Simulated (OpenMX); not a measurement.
# A series of single points on YS

System: YS (2 atoms in the cell).
Method: Kohn-Sham DFT of a periodic cell, PBE, OpenMX 2013 PBE set, no spin polarisation (OpenMX 3.8.5).

The 7 runs differ only in the geometry, by an even scaling of the cell at fixed fractional positions. The structure derives from an entry of the Crystallography Open Database.

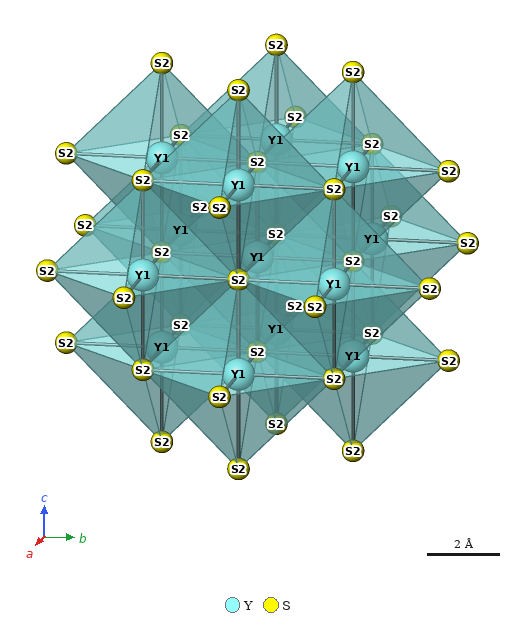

Figure 1. The structure of run 4 (polyhedral view of the cell 4 times as large as that of the calculation, set on its symmetry axes, seen slightly off an axis; polyhedra are completed across the faces of the cell; atoms are numbered from 1 in the order of the input).

### Input of run 4
```
System.CurrrentDirectory             ./
System.Name                          YS
DATA.PATH                            ./DFT_DATA13
level.of.stdout                      1
level.of.fileout                     0
Species.Number                       2
<Definition.of.Atomic.Species
  Y   Y8.0-s3p2d2            Y_PBE13
  S   S7.0-s2p2d1f1          S_PBE13
Definition.of.Atomic.Species>

Atoms.Number                         2
Atoms.SpeciesAndCoordinates.Unit     FRAC
<Atoms.SpeciesAndCoordinates
    1  Y     0.5000000000    0.5000000000    0.5000000000   5.500  5.500
    2  S     0.0000000000    0.0000000000    0.0000000000   3.000  3.000
Atoms.SpeciesAndCoordinates>

Atoms.UnitVectors.Unit               Ang
<Atoms.UnitVectors
     0.0000000000    2.7436500000    2.7436500000
     2.7436500000    0.0000000000    2.7436500000
     2.7436500000    2.7436500000    0.0000000000
Atoms.UnitVectors>

scf.XcType                           GGA-PBE
scf.SpinPolarization                 off
scf.ElectronicTemperature            580.226
scf.energycutoff                     400.0
scf.maxIter                          100
scf.EigenvalueSolver                 band
scf.Kgrid                            9 9 9
scf.Mixing.Type                      rmm-diisk
scf.Init.Mixing.Weight               0.05
scf.Min.Mixing.Weight                0.001
scf.Max.Mixing.Weight                0.3
scf.Mixing.History                   25
scf.Mixing.StartPulay                8
scf.criterion                        1.0e-8
scf.stress.tensor                    on
MD.Type                              nomd
```

Command:
```bash
openmx YS.dat -nt 1 > YS.std
```

Lattice vectors (Å) and fractional positions of run 4:
```
   0.000000    2.743650    2.743650
   2.743650    0.000000    2.743650
   2.743650    2.743650    0.000000
Y   0.500000  0.500000  0.500000
S   0.000000  0.000000  0.000000
```

Run 2 has the same physical settings and fractional positions; its lattice vectors (Å) are:
```
   0.000000    2.706569    2.706569
   2.706569    0.000000    2.706569
   2.706569    2.706569    0.000000
```

### Results, with one run withheld

| run | volume per atom (Å³) | free energy per atom, from the lowest run given (meV) |
| --- | --- | --- |
| 1 | 19.414 | 63.48 |
| 2 | 19.827 | ? |
| 3 | 20.240 | 20.22 |
| 4 | 20.653 | 8.15 |
| 5 | 21.066 | 1.55 |
| 6 | 21.479 | 0.00 |
| 7 | 21.892 | 2.93 |

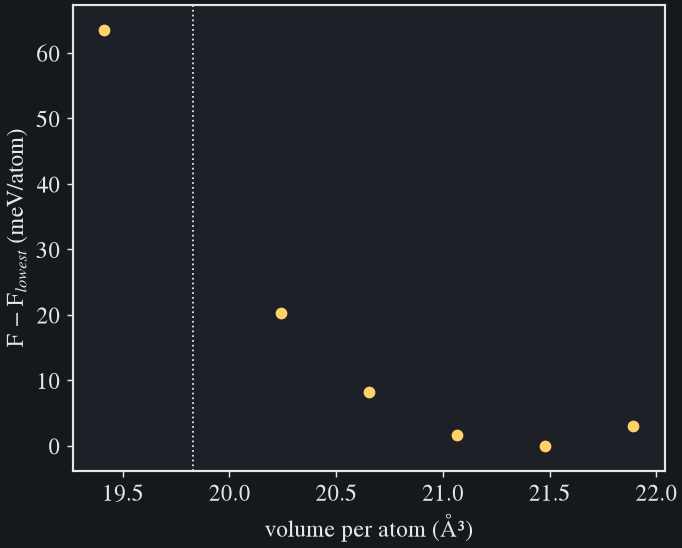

Figure 2. Free energy per atom of the runs given; the dotted line marks run 2.

Fit the runs given and predict run 2.

A cubic polynomial in V^(−2/3) (the Birch–Murnaghan form), fitted to the 6 runs given, misses them by at most 0.02 meV per atom. With x = V^(−2/3) − 0.13237 Å⁻², it reads F = 5.843 + 4426 x + 8.3056e+05 x² + 8.5574e+05 x³ (meV per atom). At run 2 it gives 38.45 meV per atom, and the run itself gives 38.43. The fit has its minimum at 21.410 Å³ per atom, where V d²F/dV² gives 92.2 GPa: the bulk modulus at this level, since symmetry fixes the shape and the positions.

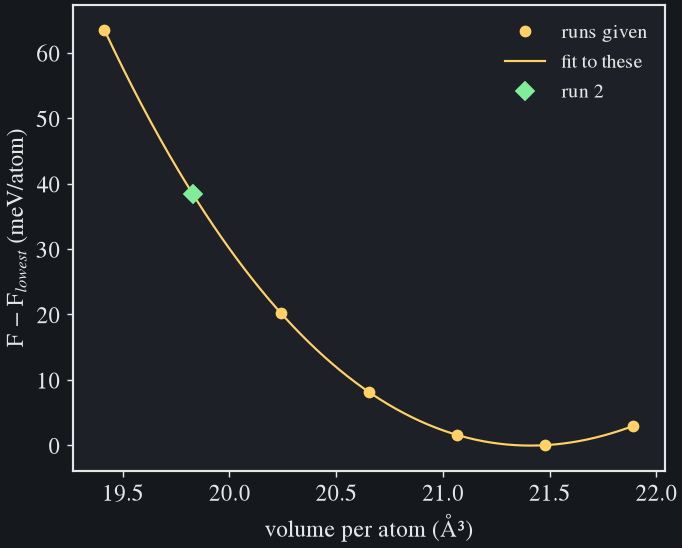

Figure 3. The fit and the withheld run.

### Some lines of the output (run 2)
```
[...]
  Cell_Volume =    267.598615664510 (Bohr^3)
        Total energy (Hartree) at MD = 1
   kloop=0
   kloop=1
   kloop=364
```

Notes: The cell holds an odd number of electrons but the run has no spin polarisation. With a small basis of atomic orbitals these values can differ much from converged plane-wave results.

Cost: 7 timed runs behind this (PBE single point; inputs of 2 atoms) needed 73 to 81 s of wall time each (median 75 s), on one thread of Arm Neoverse V2. The hosts were shared with other jobs.
